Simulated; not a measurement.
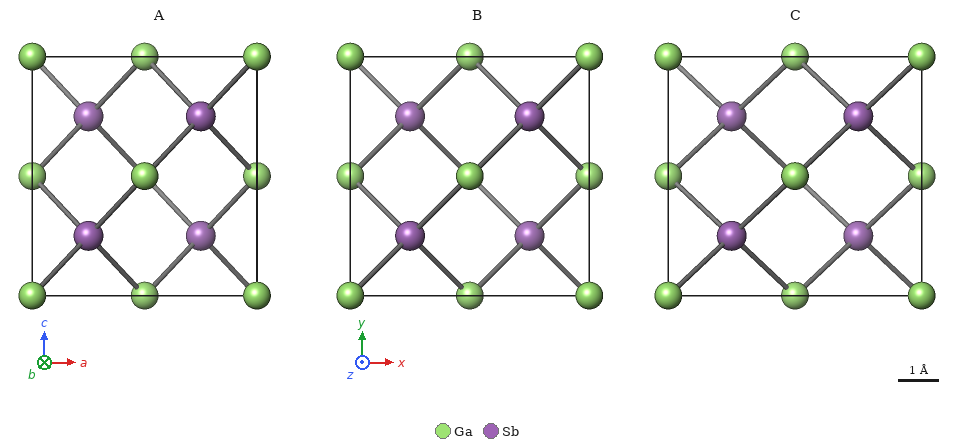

Frames of a one-coordinate scan of a crystal of GaSb (F-43m). x, y and z are the Cartesian axes of the input. The picture is a ball-and-stick view of the conventional cell (4 times the calculation's cell), seen along the b axis. Lengths and directions refer to the drawn axes.

All numbers below come from an electronic-structure code, DFT PBE, scalar-relativistic, plane waves, PAW. Settings: plane-wave cutoff 420 eV; k-point mesh 14 × 14 × 14; occupations gaussian; smearing width 0.15 eV; no spin polarisation. Energies (free energies at the smearing named) are counted from the cell as listed in its source, which wasn't relaxed.

**Which coordinate changes from frame to frame?**

The cell is strained along x alone, with the atoms kept at their fractional coordinates. In the frames the strain is −0.06 (A), 0.00 (B), 0.06 (C). Their energies are 53.4 meV/atom, 0.0 meV/atom, 0.5 meV/atom.

Cost: 6 of the runs behind this (PBE single point; inputs of 2 atoms) took 13 to 25 s of wall time each (median 19 s), on one thread of Arm Neoverse V1 (where recorded). Some hosts were shared, and the program was a development build.
